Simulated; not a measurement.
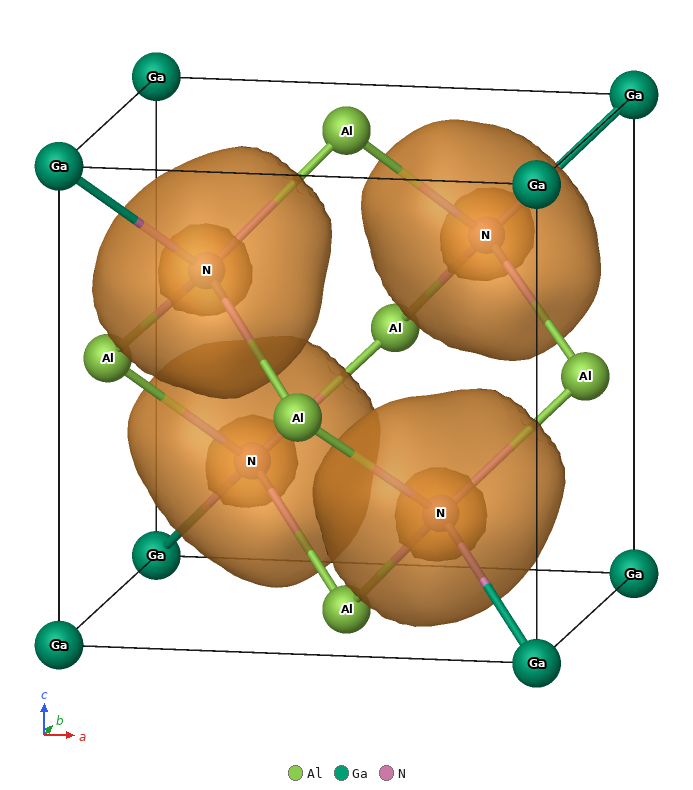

Figure. Al3GaN4. Isosurface of the ELF at 0.65 (orange), seen slightly off an axis. Core shells and regions of very low density are left out. Sticks mark near contacts.

Space group P-4; a cell that goes back to a database of computed crystals (as listed there, or changed since), not necessarily the ambient phase.

These are results of DFT PBEsol, scalar-relativistic, plane waves, PAW, not measurements.

Core electrons are frozen (PAW), and the valence fields are smoothed inside the atomic spheres.

```cif
data_structure
_symmetry_space_group_name_H-M 'P 1'
_symmetry_Int_Tables_number 1
_cell_length_a 4.4070
_cell_length_b 4.4070
_cell_length_c 4.4070
_cell_angle_alpha 90.000
_cell_angle_beta 90.000
_cell_angle_gamma 90.000
_cell_volume 85.59
loop_
_atom_site_label
_atom_site_type_symbol
_atom_site_fract_x
_atom_site_fract_y
_atom_site_fract_z
_atom_site_occupancy
Al1 Al 0.00000 0.50000 0.50567 1
Al2 Al 0.50000 0.00000 0.49433 1
Al3 Al 0.50000 0.50000 0.00000 1
Ga1 Ga 0.00000 0.00000 0.00000 1
N1 N 0.74276 0.74665 0.74471 1
N2 N 0.25724 0.25335 0.74471 1
N3 N 0.25335 0.74276 0.25529 1
N4 N 0.74665 0.25724 0.25529 1
```

Q: What do the ELF domains correspond to?

A: At this value the surface marks out four regions on N in which the atom's valence shell and bonds are merged, counted in one cell of 8 atoms. Regions shared between cells count once.

Values along some short contacts:
Al–N (1.89 Å): the ELF peaks at about 0.90 between the atoms, as expected for a shared but strongly polarised pair. Ga–N (1.95 Å): the ELF peaks at about 0.80 in the valence shell of N, 0.7 Å from its nucleus, and is about 0.45 at the midpoint.

Q: Metal or insulator at this level of theory?

A: It is gapped, with a Kohn–Sham gap of 3.3 eV on the k-point mesh (the band edges may lie off the mesh, which would make the gap smaller).

A run of the PBEsol single point behind this (8 atoms in its input) needed 7.9 s on 2 threads of Arm Neoverse V1, with a peak memory of 0.37 GiB. The command was `dft run input.yaml --threads 2 --pin off --max-ram 5120MiB --backend cpu --events-out ev --progress --plain --runs-dir out`. The host was shared, so the time is rough. The program was a development build.
